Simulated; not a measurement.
Au: single-point calculation (part 2 of 2)

Au (slab, 12 atoms in the cell); DFT PBE, scalar-relativistic, plane waves, PAW, no spin polarisation; cutoff 420 eV, 9×9×1 k-mesh, Gaussian smearing of 0.1 eV. The structure derives from an entry of the Crystallography Open Database. It belongs to a series of runs on one base structure; here: the film alone at its places in the stack.

Geometry of the input (Å; fractional positions):
```
5.5745  0.0000  0.0000
-2.7872  4.8276  0.0000
0.0000  0.0000  31.3428
Au 0.4961  0.1754  0.5891
Au -0.0063  0.1701  0.5892
Au 0.4915  0.6729  0.5890
Au -0.0060  0.6725  0.5925
Au 0.3189  0.3479  0.6764
Au 0.8191  0.3479  0.6776
Au 0.3189  0.8481  0.6775
Au 0.8188  0.8477  0.6772
Au 0.1487  0.5181  0.7636
Au 0.6483  0.5181  0.7635
Au 0.1487  0.0185  0.7634
Au 0.6486  0.0182  0.7633
```

Output, continued
```
  k-point 0: bands = ["-104.1794", "-104.1687", "-104.1663", "-104.1465", "-104.0642", "-104.0449", "-104.0290", "-104.0215", "-104.0212", "-104.0060", "-103.9967", "-103.9944", "-55.8141", "-55.8053", "-55.8047", "-55.6985", "-55.6978", "-55.6933", "-55.6923", "-55.6915", "-55.6694", "-55.6234", "-55.6183", "-55.6166", "-55.5548", "-55.5543", "-55.5473", "-55.5175", "-55.5149", "-55.5092", "-55.5086", "-55.5034", "-55.5034", "-55.5026", "-55.4934", "-55.4794", "-55.4435", "-55.4427", "-55.4275", "-55.4258", "-55.3552", "-55.3377", "-55.3127", "-55.3013", "-55.3009", "-55.2895", "-55.2711", "-55.2681", "-7.7148", "-6.7901", "-6.3840", "-5.6402", "-5.6296", "-5.6266", "-5.4873", "-5.4820", "-5.4772", "-5.3849", "-5.3823", "-5.3762", "-4.6738", "-4.6562", "-4.6504", "-3.9450", "-3.8869", "-3.8835", "-3.8770", "-3.8645", "-3.8510", "-3.7869", "-3.2902", "-3.2873", "-3.1711", "-3.1413", "-3.1372", "-3.1249", "-3.1185", "-2.2714", "-2.2575", "-2.2399", "-2.1103", "-2.0530", "-2.0395", "-1.9363", "-1.8376", "-1.8361", "-1.6818", "-1.6804", "-1.6543", "-1.4944", "-1.4345", "-1.2759", "-1.2714", "-1.2570", "-1.1479", "-1.1431", "-1.1246", "-1.1199", "-1.0768", "-1.0076", "-0.9650", "-0.9510", "-0.2668", "-0.2624", "-0.2607", "-0.1564", "-0.1551", "-0.1474", "-0.1462", "-0.1429", "-0.1244", "0.8645", "1.5647", "1.6467", "1.6502", "2.5909", "2.6029", "2.6142", "2.6593", "2.6778", "2.8260", "4.9016", "5.0660", "5.1893", "5.2022", "5.6704", "5.7083", "5.7431", "6.0221", "6.1649", "6.1753", "6.2025", "6.2369", "6.6920", "6.8041", "7.7101", "8.0071"]
  k-point 1: bands = ["-104.1790", "-104.1690", "-104.1664", "-104.1466", "-104.0641", "-104.0446", "-104.0289", "-104.0216", "-104.0213", "-104.0058", "-103.9968", "-103.9946", "-55.8089", "-55.8010", "-55.7983", "-55.6939", "-55.6922", "-55.6885", "-55.6869", "-55.6859", "-55.6641", "-55.6265", "-55.6223", "-55.6162", "-55.5623", "-55.5563", "-55.5464", "-55.5183", "-55.5155", "-55.5133", "-55.5102", "-55.5077", "-55.5038", "-55.5031", "-55.4936", "-55.4811", "-55.4509", "-55.4448", "-55.4344", "-55.4282", "-55.3550", "-55.3371", "-55.3129", "-55.3017", "-55.3012", "-55.2891", "-55.2713", "-55.2685", "-7.6050", "-6.6783", "-6.2769", "-5.6047", "-5.5476", "-5.5393", "-5.4501", "-5.3980", "-5.3904", "-5.3437", "-5.2919", "-5.2832", "-4.6368", "-4.6185", "-4.6125", "-3.9201", "-3.9130", "-3.8816", "-3.8551", "-3.8052", "-3.7624", "-3.7358", "-3.3471", "-3.2257", "-3.2137", "-3.1747", "-3.1386", "-3.0691", "-3.0530", "-2.3690", "-2.3350", "-2.2352", "-2.1764", "-2.0985", "-2.0731", "-1.9616", "-1.8863", "-1.8493", "-1.7251", "-1.6980", "-1.6558", "-1.5503", "-1.4723", "-1.4246", "-1.3218", "-1.3061", "-1.2680", "-1.1937", "-1.1691", "-1.1604", "-1.1369", "-1.0959", "-0.9924", "-0.7040", "-0.5637", "-0.5548", "-0.4355", "-0.4207", "-0.3788", "-0.3682", "-0.3557", "-0.2625", "-0.2562", "0.7011", "1.1737", "1.4309", "1.6351", "1.6838", "2.3672", "2.4208", "2.9679", "3.2781", "3.3592", "4.9793", "5.1110", "5.2218", "5.4462", "5.7134", "5.7440", "6.1030", "6.2848", "6.3151", "6.6865", "6.7317", "6.7825", "6.8838", "7.3235", "7.7967", "8.0860"]
  k-point 2: bands = ["-104.1780", "-104.1697", "-104.1664", "-104.1468", "-104.0640", "-104.0441", "-104.0288", "-104.0223", "-104.0214", "-104.0053", "-103.9970", "-103.9950", "-55.7961", "-55.7890", "-55.7782", "-55.6826", "-55.6784", "-55.6783", "-55.6696", "-55.6664", "-55.6482", "-55.6380", "-55.6339", "-55.6115", "-55.5842", "-55.5618", "-55.5440", "-55.5261", "-55.5225", "-55.5214", "-55.5188", "-55.5145", "-55.5066", "-55.4993", "-55.4942", "-55.4823", "-55.4728", "-55.4555", "-55.4503", "-55.4334", "-55.3544", "-55.3352", "-55.3134", "-55.3030", "-55.3012", "-55.2881", "-55.2720", "-55.2693", "-7.2855", "-6.3561", "-5.9712", "-5.5466", "-5.3668", "-5.2856", "-5.2771", "-5.2432", "-5.1398", "-5.1321", "-5.0186", "-5.0058", "-4.5321", "-4.5137", "-4.5009", "-3.8972", "-3.8522", "-3.8470", "-3.8141", "-3.6716", "-3.6158", "-3.5720", "-3.4850", "-3.3528", "-3.2887", "-3.1911", "-3.0051", "-2.8620", "-2.8443", "-2.5902", "-2.5419", "-2.4005", "-2.2292", "-2.1960", "-2.1713", "-2.1119", "-2.0603", "-1.9916", "-1.8717", "-1.8144", "-1.7909", "-1.7220", "-1.6268", "-1.5538", "-1.4865", "-1.4703", "-1.4429", "-1.4030", "-1.3696", "-1.3478", "-1.2374", "-1.2030", "-1.1752", "-1.1658", "-1.0393", "-1.0292", "-0.9846", "-0.6942", "-0.6736", "-0.6589", "-0.6540", "-0.5843", "-0.5705", "-0.3932", "0.0605", "1.7200", "1.7313", "1.8665", "1.9863", "2.4188", "2.4446", "3.7940", "3.8408", "5.2055", "5.4160", "5.4650", "6.3279", "6.3514", "6.3645", "6.3995", "6.5550", "7.0274", "7.1227", "7.2814", "7.4821", "7.5657", "8.0524", "8.3001", "8.3259"]
  k-point 40: bands = ["-104.1757", "-104.1710", "-104.1671", "-104.1471", "-104.0638", "-104.0430", "-104.0281", "-104.0243", "-104.0211", "-104.0031", "-103.9999", "-103.9945", "-55.7720", "-55.7560", "-55.7270", "-55.6791", "-55.6593", "-55.6572", "-55.6476", "-55.6444", "-55.6340", "-55.6290", "-55.6152", "-55.6085", "-55.6023", "-55.5772", "-55.5670", "-55.5557", "-55.5405", "-55.5299", "-55.5258", "-55.5237", "-55.5174", "-55.5143", "-55.5049", "-55.4943", "-55.4898", "-55.4790", "-55.4660", "-55.4466", "-55.3534", "-55.3312", "-55.3144", "-55.3066", "-55.3006", "-55.2843", "-55.2776", "-55.2682", "-6.4289", "-5.5489", "-5.5052", "-5.2309", "-5.1196", "-4.9595", "-4.7810", "-4.6426", "-4.4714", "-4.4498", "-4.3981", "-4.3049", "-4.2284", "-4.2132", "-4.1546", "-3.8694", "-3.8552", "-3.8136", "-3.7332", "-3.7048", "-3.5609", "-3.5062", "-3.3924", "-3.3207", "-3.3054", "-3.2552", "-3.1003", "-3.0558", "-2.9600", "-2.8993", "-2.8381", "-2.7694", "-2.6713", "-2.6340", "-2.5562", "-2.5320", "-2.4281", "-2.4121", "-2.3674", "-2.3147", "-2.2779", "-2.2442", "-2.2079", "-2.1777", "-2.0454", "-2.0199", "-1.9671", "-1.9065", "-1.7052", "-1.6758", "-1.6142", "-1.5810", "-1.5330", "-1.4089", "-1.2907", "-1.2737", "-1.2552", "-1.2256", "-1.1602", "-1.0941", "-1.0463", "-0.9369", "-0.8701", "-0.7475", "0.0730", "0.7326", "0.8911", "1.2530", "2.6249", "2.9643", "3.2664", "3.8534", "5.1862", "5.3080", "5.7304", "5.8687", "6.7140", "6.7765", "7.0684", "7.1313", "7.2759", "7.7688", "7.8373", "7.9067", "8.1375", "8.4823", "8.6483", "8.7044", "8.7663"]
```

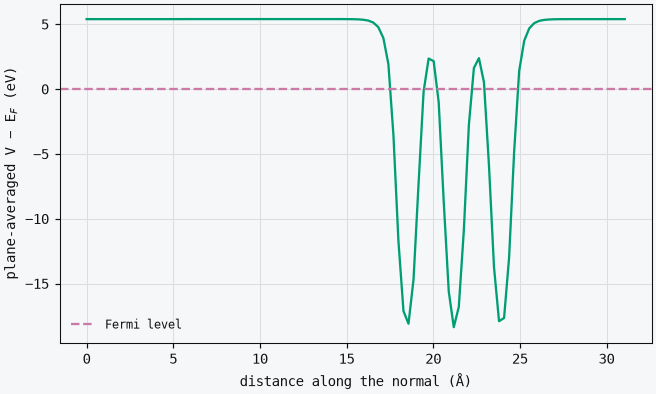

Figure 1. Plane average of the electrostatic potential energy of an electron across the cell, from the Fermi level. The vacuum level lies 5.39 eV above the Fermi level.

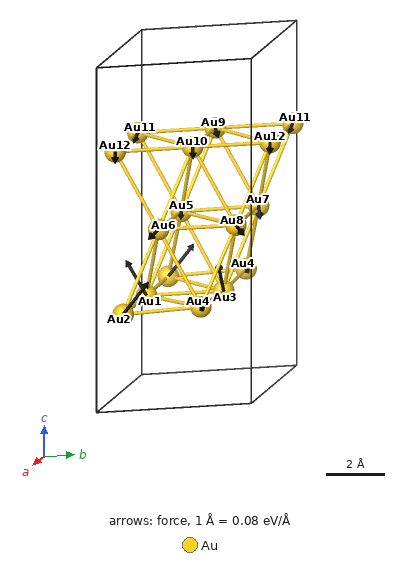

Figure 2. Forces on the atoms as black arrows (ball-and-stick view of the cell of the calculation, with the vacuum cut short, seen slightly off an axis; atoms are numbered from 1 in the order of the input). The largest act on Au1, Au2, Au3 (0.12 eV/Å); Au6, Au7, Au8 (0.05 eV/Å); Au10, Au11, Au12 (0.04 eV/Å). The geometry is not a stationary point of this energy.

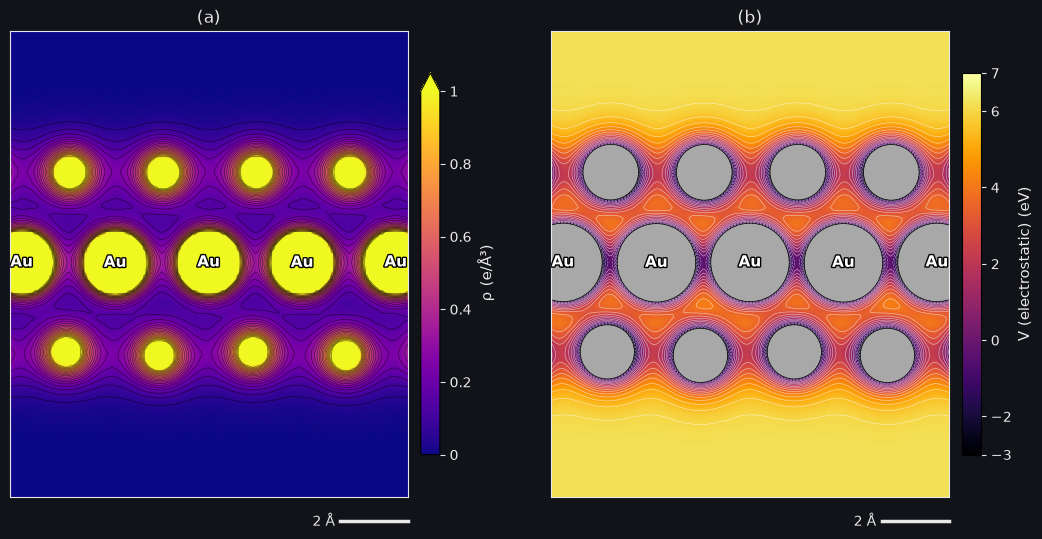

Figure 3. (a) valence pseudo-density; (b) electrostatic potential energy of an electron on the (100) plane of the calculation cell, a cut from vacuum to vacuum. Grey discs, where drawn, cover atomic cores. Atoms in the plane: Au. Au–Au (2.79 Å): ρ is about 0.34 e/Å³ halfway. The density dies away to nearly zero in the vacuum. The plotted fields are those of the smooth pseudo-waves, so they aren't physical inside the PAW spheres.

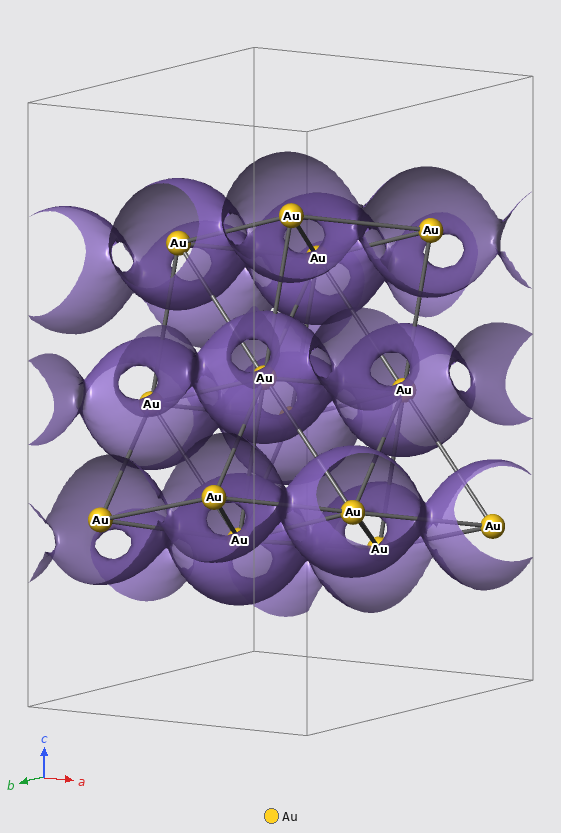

Figure 4. Isosurface of the valence pseudo-density at 0.3 e/Å³ (purple), seen at an oblique angle. Sticks mark near contacts. At this value the density is joined into sheets; it holds about 90 % of the electrons treated as valence (semicore included). It is pinched off along the Au–Au (3.09 Å), Au–Au (3.13 Å) and Au–Au (3.18 Å) contacts. On the grid the lowest density along these lines, outside the cores, is 0.34 e/Å³ (Au–Au, 2.77 Å), 0.19 e/Å³ (Au–Au, 3.09 Å), 0.18 e/Å³ (Au–Au, 3.13 Å) and 0.17 e/Å³ (Au–Au, 3.18 Å).

Run time: the PBE single point behind this (12 atoms in its input) took 63 s of wall time on 8 threads of Intel Xeon Platinum 8488C (Sapphire Rapids), with a peak memory of 5.9 GiB. The command was `dft run input.yaml --threads 8 --pin off --max-ram 20480MiB --backend cpu --events-out ev --progress --plain --runs-dir out`. The host was shared, and the program was a development build.
